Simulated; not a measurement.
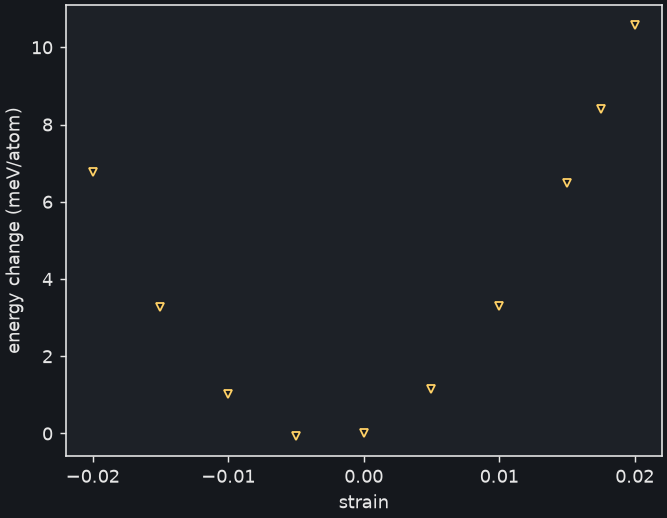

The figure shows the energy change against strain for SrZn₂N₂, space group P-3m1 (No. 164).

Starting cell:
```
CELL_PARAMETERS angstrom
3.57324 0.00000 0.00000
-1.78662 3.09451 0.00000
0.00000 0.00000 6.27883
ATOMIC_POSITIONS crystal
Sr 0.00000 0.00000 0.50000
Zn 0.66667 0.33333 0.12911
Zn 0.33333 0.66667 0.87089
N 0.66667 0.33333 0.77465
N 0.33333 0.66667 0.22535
```

Method: homogeneous strain of a crystal along one Voigt pattern with engineering shear, fractional coordinates fixed, by plane-wave density functional theory with PAW datasets, free energies less that of the undisturbed cell, pressure positive in compression; scalar-relativistic. Level: PBE, no spin polarisation.

- wave cutoff: 420 eV
- k mesh: 12×12×6
- occupations: Gaussian
- smearing width: 0.05 eV
- k shift: (0, 0, 0) (mesh steps)
- start: as given
- strain pattern: (1, 1, 0, 0, 0, 0) (xx yy zz yz xz xy with engineering shear)

From this curve and the settings, what does the calculation give for the tensile stress summed over the strain pattern, pressure and gap on the k mesh at the same points?

The tensile stress summed over the strain pattern rises from −9.7 GPa at strain −0.0200 to 10.3 GPa at 0.0200, and changes sign near −0.0027. The pressure falls from 3.995 GPa at strain −0.0200 to −4.464 GPa at 0.0200, and changes sign near −0.0032. The gap on the k mesh stays open and runs from 0.570 eV at strain −0.0200 to 0.292 eV at 0.0200.

```json
{"strain": "-0.0200", "tensile stress summed over the strain pattern (GPa)": "-9.7", "pressure (GPa)": "3.995", "gap on the k mesh (eV)": "0.570"}
{"strain": "-0.0150", "tensile stress summed over the strain pattern (GPa)": "-6.7", "pressure (GPa)": "2.730", "gap on the k mesh (eV)": "0.538"}
{"strain": "-0.0100", "tensile stress summed over the strain pattern (GPa)": "-3.9", "pressure (GPa)": "1.530", "gap on the k mesh (eV)": "0.505"}
{"strain": "-0.0050", "tensile stress summed over the strain pattern (GPa)": "-1.2", "pressure (GPa)": "0.391", "gap on the k mesh (eV)": "0.471"}
{"strain": "0.0000", "tensile stress summed over the strain pattern (GPa)": "1.4", "pressure (GPa)": "-0.688", "gap on the k mesh (eV)": "0.436"}
{"strain": "0.0050", "tensile stress summed over the strain pattern (GPa)": "3.8", "pressure (GPa)": "-1.711", "gap on the k mesh (eV)": "0.401"}
{"strain": "0.0100", "tensile stress summed over the strain pattern (GPa)": "6.1", "pressure (GPa)": "-2.679", "gap on the k mesh (eV)": "0.365"}
{"strain": "0.0150", "tensile stress summed over the strain pattern (GPa)": "8.3", "pressure (GPa)": "-3.596", "gap on the k mesh (eV)": "0.329"}
{"strain": "0.0175", "tensile stress summed over the strain pattern (GPa)": "9.3", "pressure (GPa)": "-4.036", "gap on the k mesh (eV)": "0.310"}
{"strain": "0.0200", "tensile stress summed over the strain pattern (GPa)": "10.3", "pressure (GPa)": "-4.464", "gap on the k mesh (eV)": "0.292"}
```

Caveats: reference crystal is not relaxed.

Cost: 10 of the runs behind this (PBE single point; inputs of 5 atoms) took 5.1 to 6.5 s of wall time each (median 5.5 s), on one thread (processor not recorded). The program was a development build.
